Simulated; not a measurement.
System: a slab cut from AlP (slab content Al₅P₅), space group F-43m (No. 216).

Starting cell:
```
CELL_PARAMETERS angstrom
0.00000 2.73517 2.73517
2.73517 0.00000 2.73517
2.73517 2.73517 0.00000
ATOMIC_POSITIONS crystal
Al 0.00000 0.00000 0.00000
P 0.75000 0.75000 0.75000
```

Method: spacing and rumpling of the atomic planes of a slab cut from the relaxed bulk cell along the Miller plane (conventional indices), bottom to top, after all atoms relax, plane waves with PAW datasets, Γ-centred k mesh. Level: PBEsol, no spin polarisation.

```tsv
setting	value
space group in which the indices count	216
Miller index h	1
Miller index k	0
Miller index l	0
top plane	Al
bottom plane	P
planes	10
surface cell	(1, 1)
slab thickness as cut	12.31 Å
vacuum	15 Å
surface area	14.96 Å²
surface a	3.868 Å
surface b	3.868 Å
surface angle	90 °
slab atoms	10
wave cutoff	420 eV
k mesh	7×7×1
occupations	Gaussian
smearing width	0.05 eV
boundary	dipole corrected
```

Predict the spacing change of each pair of planes. The cases: 1–2; 2–3; 3–4; 4–5; 5–6; 6–7; 7–8; 8–9; 9–10.

The least value, −0.055 Å, is that of 1–2, and the largest, 0.031 Å, that of 2–3.

```tsv
pair of planes	spacing change (Å)	spacing to next (Å)	content of the two planes
1–2	-0.055	1.313	P and Al
2–3	0.031	1.399	Al and P
3–4	-0.034	1.333	P and Al
4–5	0.025	1.393	Al and P
5–6	-0.021	1.347	P and Al
6–7	0.021	1.389	Al and P
7–8	-0.022	1.346	P and Al
8–9	0.023	1.391	Al and P
9–10	0.020	1.388	P and Al
```

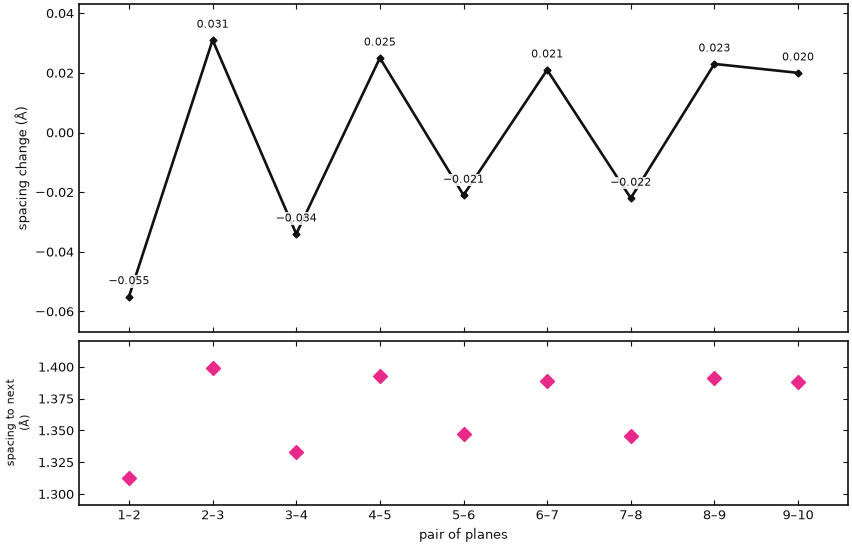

Caveats: polar or open-shell cut of an insulator, not reconstructed; xc potential rough in thin density.

Wall time of the runs: PBEsol cell relaxation (2 atoms), 11 s; PBEsol single point (2 runs, 2 to 10 atoms), 3.4 to 33 s each; PBEsol relaxation (10 atoms), 87 s. They ran on one thread of various Arm Neoverse processors. Launch command of the longest: `dft run input.yaml --threads 1 --pin off --max-ram 2560MiB --backend cpu --events-out ev --progress --plain --runs-dir out`. The times give a sense of scale, and aren't a controlled comparison. The hosts were shared, and the program was a development build.
